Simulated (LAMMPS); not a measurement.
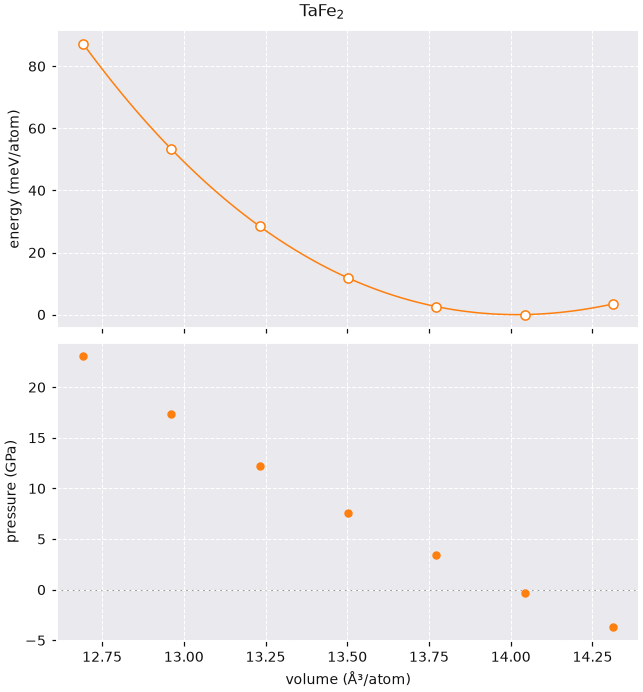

The figure shows the energy and pressure against volume for TaFe₂, space group P6_3/mmc (No. 194).

The given structure:
```xyz
12
Lattice="4.8648 0.0000 0.0000 -2.4324 4.2130 0.0000 0.0000 0.0000 7.9055" Properties=species:S:1:pos:R:3 pbc="T T T"
Ta    2.4324    1.4043    0.4559
Ta    0.0000    2.8087    4.4086
Ta    0.0000    2.8087    7.4497
Ta    2.4324    1.4043    3.4969
Fe    0.0000    0.0000    3.9528
Fe    3.6292    0.7134    5.9291
Fe    1.1968    3.4997    1.9764
Fe    0.0000    0.0000    0.0000
Fe    2.4324    2.7863    5.9291
Fe    0.0000    1.4267    1.9764
Fe   -1.1968    3.4997    1.9764
Fe    1.2356    0.7134    5.9291
```

How it was computed, with LAMMPS 22 Jul 2025 update 4: interatomic potential or force field; energies at scaled volumes of the given cell, shape and fractions fixed unless a setting frees them, counted from the fit's minimum, third-order Birch-Murnaghan fit.

- method: MEAM
- potentials: library.meam

Give the values behind the plot as a table.

```csv
volume (Å³/atom),energy (meV/atom),pressure (GPa)
12.69,87.23,23.06
12.96,53.26,17.35
13.23,28.42,12.21
13.50,11.81,7.59
13.77,2.59,3.43
14.04,0.03,-0.31
14.31,3.44,-3.68
```

Keep in mind: cross terms by mixing rule; the atomic fractions, and in a volume scan the shape, are frozen while scaling, which makes layered, chain and framework solids too stiff.

Timing: the LAMMPS run behind this took 0.1 s of wall time on one thread of Arm Neoverse V1. Launch command: `lmp -in in.lammps -log none -nocite`. The host was shared with other jobs.
